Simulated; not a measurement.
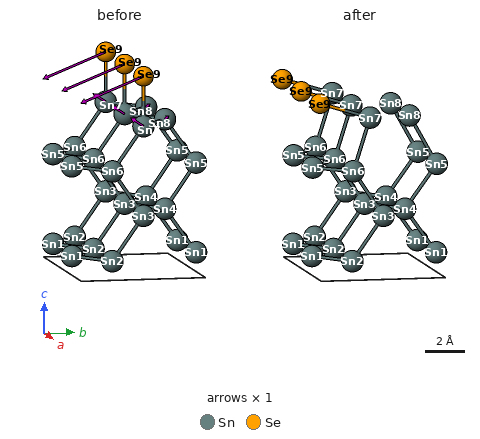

The structure of a slab of composition Sn8Se (cut from the Fd-3m phase) before (left) and after (right) a constrained relaxation, at one scale. The purple arrows give the displacements, at their true length.

The picture is a ball-and-stick view of the 2 × 1 repeat of the cell, outlined in the plane, without the vacuum, seen slightly off an axis.

Case: Se put at a top Sn site. The slab is the (1 1 0) face of Sn with Se on it. 4 atoms are held fixed.

These are results of DFT PBEsol, scalar-relativistic, plane waves, PAW, not measurements.

The input:
```yaml
crystal:
  lattice:
    - [4.6255804189, 0.0, 0.0]
    - [0.0, 6.5415585623, 0.0]
    - [0.0, 0.0, 25.9383706284]
  atoms:
    - { symbol: Sn, position: [0.5, 0.0, 0.3276998437] }
    - { symbol: Sn, position: [0.0, 0.25, 0.3276998437] }
    - { symbol: Sn, position: [0.0, 0.5, 0.416864666] }
    - { symbol: Sn, position: [0.5, 0.75, 0.416864666] }
    - { symbol: Sn, position: [0.5, -0.0008212276, 0.5077593911] }
    - { symbol: Sn, position: [0.0, 0.2508212276, 0.5077593911] }
    - { symbol: Sn, position: [0.0, 0.5006201608, 0.5966396198] }
    - { symbol: Sn, position: [0.5, 0.7493798392, 0.5966396198] }
    - { symbol: Se, position: [0.0, 0.5006201608, 0.6968772191] }
basis:
  ecutwfc: 420
kpoints:
  mp_grid: { grid: [6, 5, 1] }
hamiltonian:
  xc: pbesol
scf:
  occupations: { method: gaussian, width: 0.1 }
output:
  forces: true
  eigenvalues: true
  write_density: true
  write_potential: true
  elf: true
  volumetric_format: npy
relax:
  adjacent_minimum: "off"
  f_tol: 0.03
  max_steps: 70
  constraints: [{ sites: [0, 1, 2, 3] }]
efield:
  axis: 3
  dipole_correction: true
  ramp_width: 0.04
```

Run as
```bash
dft run input.yaml --threads 2 --pin off --max-ram 5120MiB --backend cpu --events-out ev --progress --plain --runs-dir out
```

What changed between the two?

Answer. After 22 geometry steps the energy has fallen by 1.376 eV per cell of the calculation. Largest force component left free by the constraints: 1.2 eV/Å at the start, 0.019 eV/Å at the end. The largest move is that of Se9, 3.60 Å at 68° to the normal (−c side). Largest moves by element: Se 3.60 Å, Sn 0.85 Å. The lattice vectors keep their values. Some distances before and after: Sn8–Se9 6.022 → 2.882 Å, Sn7–Sn8 2.828 → 3.473 Å, Sn7–Se9 2.600 → 2.755 Å, Sn5–Sn8 2.826 → 2.933 Å. New near contacts form: Sn8–Se9 (6.02 → 2.88 Å). Among the angles between lasting bonds that change: Sn6–Sn7–Se9 144.7° → 89.4°, Sn3–Sn6–Sn7 110.0° → 128.7°, Sn5–Sn6–Sn7 109.6° → 101.6°.

Limits of the set-up: the periodic images lie only 4.6 Å apart, so the values are limited by the cell's size.

The PBEsol relaxation behind this (9 atoms in its input) took 14 min of wall time on 2 threads of Arm Neoverse V2, with a peak memory of 1.4 GiB. The host was shared, and the program was a development build.
